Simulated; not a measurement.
## Electronic structure of PrSn3 in real space

```
CELL_PARAMETERS angstrom
4.74723 0.00000 0.00000
0.00000 4.74723 0.00000
0.00000 0.00000 4.74723
ATOMIC_POSITIONS crystal
Pr 0.00000 0.00000 0.00000
Sn 0.50000 0.50000 0.00000
Sn 0.50000 0.00000 0.50000
Sn 0.00000 0.50000 0.50000
```

Space group Pm-3m; the SCF solution may not be the lowest one; no Hubbard U on the f states and no spin–orbit coupling; the program warned that a lower state may break the symmetry and an open shell was started evenly filled; spin-polarised.

Level of theory: Kohn-Sham DFT of a periodic cell, PBE, built-in PAW.

Core electrons are frozen (PAW), and the valence fields are smoothed inside the atomic spheres.

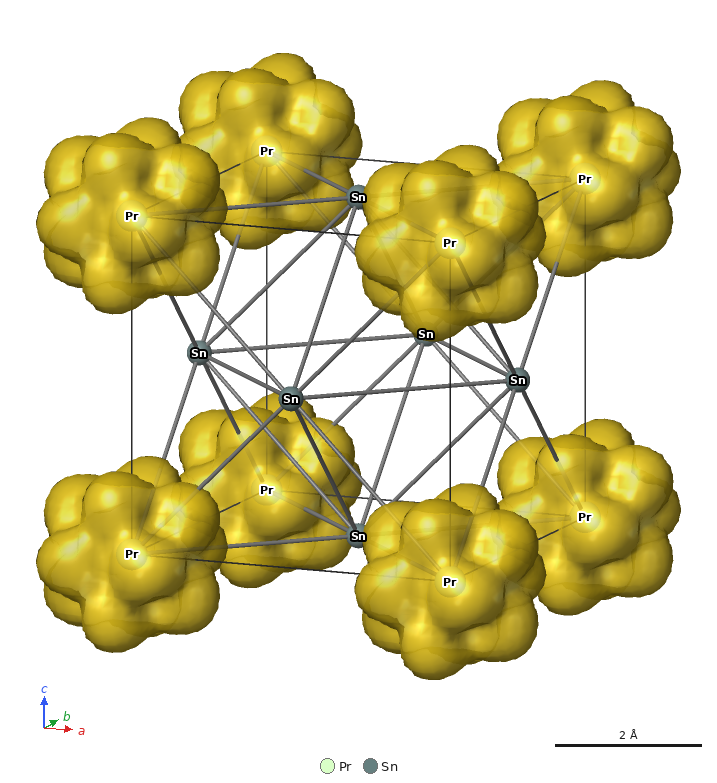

Figure 1. Isosurfaces of the spin density at +0.02 (yellow) and −0.02 e/Å³ (cyan), seen slightly off an axis. Sticks mark near contacts.

> Describe the spin distribution.

The spin density sits on Pr: +2.2 μB in one cell of 4 atoms: parallel moments, as they must be, since the calculation's own cell holds one magnetic site. The cell of the calculation (4 atoms) carries 2.2 μB of net spin moment. Only one sign reaches the isovalue.

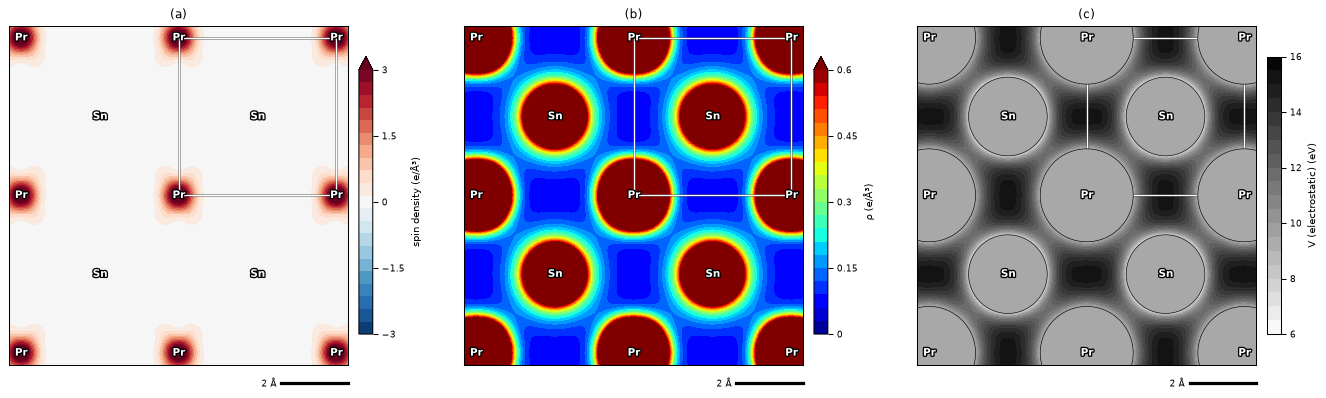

Figure 2. (a) spin density; (b) valence pseudo-density; (c) electrostatic potential energy of an electron on the (001) plane of the conventional cell. Grey discs cover the atomic cores in the potential map.

> What do the fields say about this system?

The section cuts through Pr and Sn sites. Pr–Sn (3.36 Å): the density is about 0.15 e/Å³ at the midpoint. Between the atoms the lowest density in this plane is 0.07 e/Å³.

Run time: a run of the PBE single point behind this (4 atoms in its input) took 46 s of wall time on one thread of Intel Xeon at 2.3 GHz, with a peak memory of 0.47 GiB. Launch command: `dft run input.yaml --threads 1 --pin off --max-ram 3584MiB --backend cpu --events-out ev --progress --plain --runs-dir out`. The host was shared, so the time is rough. The program was a development build.
